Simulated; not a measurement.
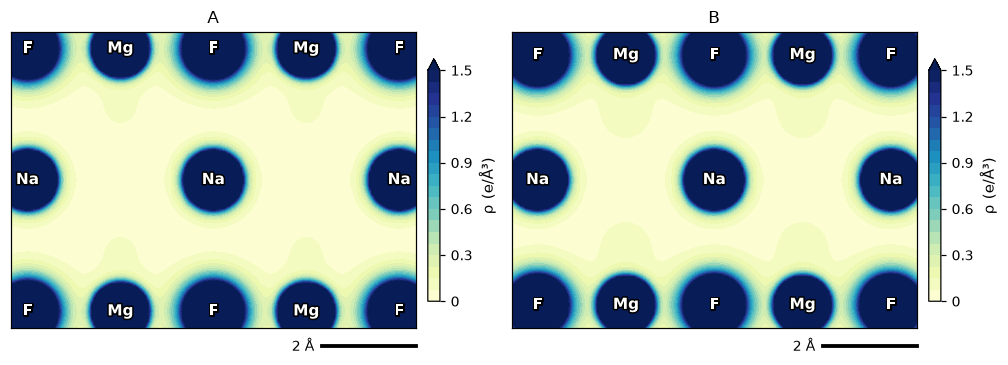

NaMgF₃. The valence pseudo-density of two cells that differ in size, on the (11̄0) plane of each (indices in the axes of the calculation cell), at one length scale and on one colour scale: A has 12.5 Å³ an atom and B 10.7.

Space group Pm-3m.

All numbers below come from DFT r2SCAN, scalar-relativistic, plane waves, PAW.

Core electrons are frozen (PAW), and the valence fields are smoothed inside the atomic spheres.

The larger cell:

```
Na Mg F
1.0
     3.96366    0.00000    0.00000
     0.00000    3.96366    0.00000
     0.00000    0.00000    3.96366
Na Mg F
1 1 3
Direct
  0.00000 0.00000 0.00000
  0.50000 0.50000 0.50000
  0.50000 0.50000 0.00000
  0.00000 0.50000 0.50000
  0.50000 0.00000 0.50000
```

The smaller cell: a = 3.767 Å, b = 3.767 Å, c = 3.767 Å, α = 90.00°, β = 90.00°, γ = 90.00°.

### What changes from the larger cell to the smaller?

From the larger cell to the smaller, the shortest Na–F contact goes from 2.80 to 2.66 Å, and the density at its midpoint from 0.05 to 0.06 e/Å³; Mg–F goes from 1.98 to 1.88 Å, and the density at its midpoint from 0.35 to 0.46 e/Å³; the pressure goes from −4.1 to 9 GPa; the Kohn–Sham gap goes from 6.8 eV to 7.6 eV.

Timing: of two timed runs behind this (r2SCAN single point; inputs of 5 atoms), the shorter needed 5.5 s of wall time and the longer 5.9 s, on one thread of Arm Neoverse V1. Launch command: `dft run input.yaml --threads 1 --pin off --max-ram 2560MiB --backend cpu --events-out ev --progress --plain --runs-dir out`. The hosts were shared, so the times are rough. The program was a development build.
